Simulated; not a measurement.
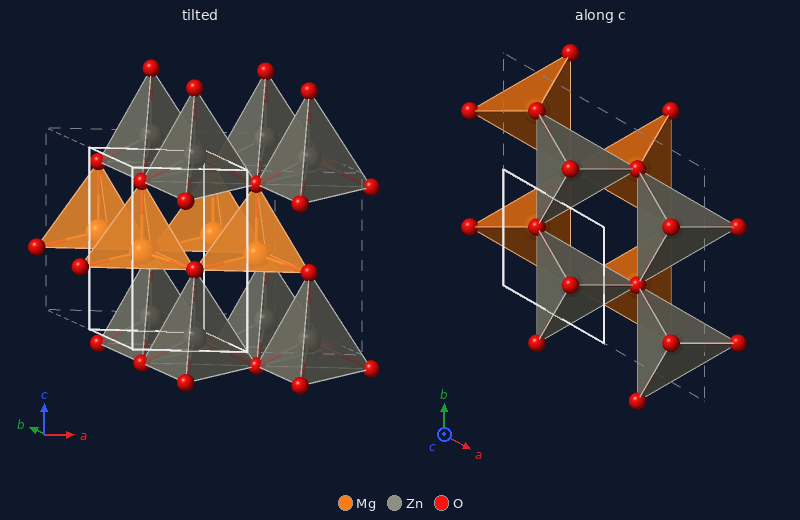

We look at a polyhedral model of the crystal slightly off an axis and along the c axis. The picture spans 2×2×1 cells, one simulation cell being drawn with solid lines. Some atoms of the next cells are drawn as well.

Input used:
```yaml
crystal:
  lattice:
    - [3.3223950036, 0.0, 0.0]
    - [-1.6611975018, 2.8772784745, 0.0]
    - [0.0, 0.0, 5.313542455]
  atoms:
    - { symbol: Mg, position: [0.33333333, 0.66666667, 0.4670780102] }
    - { symbol: Zn, position: [0.66666667, 0.33333333, 0.0387992434] }
    - { symbol: O, position: [0.33333333, 0.66666667, 0.8557680468] }
    - { symbol: O, position: [0.66666667, 0.33333333, 0.4103546996] }
basis:
  ecutwfc: 420
kpoints:
  mp_grid: { grid: [9, 9, 6] }
hamiltonian:
  xc: pbesol
scf:
  occupations: { method: gaussian, width: 0.02 }
output:
  forces: true
  stress: true
  eigenvalues: true
  write_density: true
  write_potential: true
  elf: true
  volumetric_format: npy
```
Run as:
```sh
dft run input.yaml --threads 1 --pin off --max-ram 1331MiB --backend cpu --events-out ev --progress --plain --runs-dir out
```

Level of theory and settings: DFT PBEsol, scalar-relativistic, plane waves, PAW, E_cut = 420 eV, Brillouin-zone sampling on a 9×9×6 mesh, Gaussian smearing of 0.02 eV, no spin polarisation.

**What does the calculation say: metal or gapped?**

A semiconductor at this level, with a gap of 1.05 eV on the k-mesh (the true edges may lie between mesh points, so the gap can be somewhat smaller).

**Which way would the volume go on relaxing?**

The computed pressure is -7.6 GPa (stretched: it would shrink). The stress isn't hydrostatic: its largest component is 11.5 GPa in size.

The structure comes from a structure listed in the Materials Project. The cell was then strained or its atoms displaced on purpose. The program was used for an electronic-structure calculation on it.

At this level of theory the cell isn't at rest (stretched, at -8 GPa and forces up to 2.4 eV/Å), so its distances can differ from those at equilibrium, the more so the softer the solid.

The PBEsol single point behind this (4 atoms in its input) took 15 s (wall time) on one thread (processor not recorded). The program was a development build.
